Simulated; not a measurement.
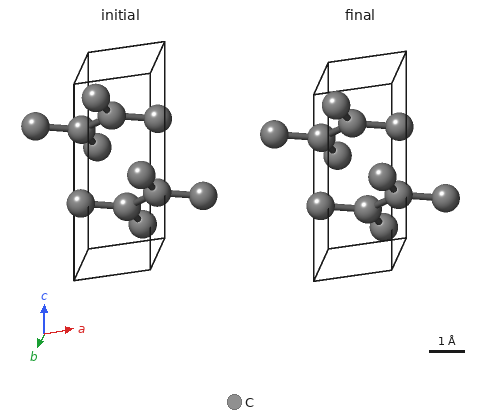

The structure of crystalline C (set up in Cmme) before (left) and after (right) a relaxation, at one scale.

Style: ball-and-stick. Shown: the cell of the calculation, from a free direction.

Case: relaxed at 12 GPa.

Method: DFT r2SCAN, scalar-relativistic, plane waves, PAW. Set-up: plane-wave cutoff 500 eV; k-point mesh 20 × 20 × 8; occupations gaussian; smearing width 0.1 eV; target pressure 12 GPa; no spin polarisation; cell and atoms relaxed; force threshold 0.008 eV/Å; at most 50 steps.

Question: Summarise the run.

Answer: The atoms keep their places relative to the cell (all moves are under 0.005 Å). Cell: a = b 2.383 → 2.433 Å (+2.1 %), c 6.295 → 5.976 Å (−5.1 %). Volume −1.0 %. Among the contacts that change: C–C 1.376 → 1.406 Å. The space group, which depends on the tolerance, stays Fmmm (No. 69). Over 3 accepted moves (5 points after the start) the energy falls by 36.9 meV per atom. With the target pressure of 12 GPa, the enthalpy E + pV changes by −42.5 meV per atom. The largest force component goes from 0.01 to 0.00094 eV/Å. The pressure goes from 32.65 to 11.99 GPa. The line search rejected the trial step at point 3 of the run, counted from 0. The SCF was repeated once at an unchanged geometry on a basis and grid sized afresh for the cell, which shifted the energy by less than 0.05 meV per atom at most. Cost: 2.2 min on 1 thread of Arm Neoverse V2 (shared host), peak memory 0.59 GiB.

Limits of the set-up: without a dispersion correction the spacing of layers or molecules that only dispersion holds together is unreliable.
